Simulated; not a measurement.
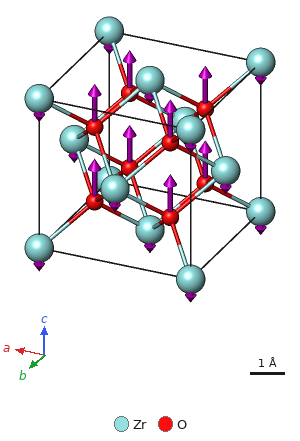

The lowest optical mode of crystalline ZrO2 relaxed at 12 GPa, space group Fm-3m (No. 225), at the zone centre. The purple arrows are the displacements of the atoms (eigenvector over the root of the mass), of arbitrary overall length and sign. A ball-and-stick model of the conventional cell (4 times the calculation's cell), seen from a free direction. Lengths and directions refer to the drawn axes.

The calculation used DFT PBEsol, scalar-relativistic, plane waves, PAW.

The input:
```yaml
crystal:
  lattice:
    - [0.0, 2.4960011817, 2.4960011817]
    - [2.4960011817, 0.0, 2.4960011817]
    - [2.4960011817, 2.4960011817, 0.0]
  atoms:
    - { symbol: Zr, position: [0.0, 0.0, 0.0] }
    - { symbol: O, position: [0.25, 0.25, 0.25] }
    - { symbol: O, position: [0.75, 0.75, 0.75] }
basis:
  ecutwfc: 420
kpoints:
  mp_grid: { grid: [8, 8, 8] }
hamiltonian:
  xc: pbesol
scf:
  occupations: { method: fixed }
output:
  eigenvalues: true
phonons:
  method: dfpt
  dielectric: true
  rigid_motions: translations
  eigenvectors: true
```

Run as
```bash
dft run input.yaml --threads 1 --pin off --max-ram 3072MiB --backend cpu --events-out ev --progress --plain --runs-dir out
```

Frequencies are those without the non-analytic (LO–TO) term.

Is the structure stable against all modes at this point?

Answer. Yes: this softest mode has a real frequency, and so have all others here. That speaks for this wave vector alone: the rest of the zone isn't judged here. This is the T₁u mode (triply degenerate; one member of the set is drawn) at 293 cm⁻¹, the lowest optical level, infrared-active by symmetry. The O sublattice moves against the Zr sublattice, along c; the kinetic energy is shared as O 74 %, Zr 26 %. Its infrared intensity is 97 (D/Å)²/amu for the set. The value is the transverse one; the longitudinal partner lies at 684 cm⁻¹.

Cost: the PBEsol phonon run behind this took 23 s of wall time on one thread of Arm Neoverse V2, with a peak memory of 0.48 GiB. The host was shared, so the time is rough. The program was a development build.
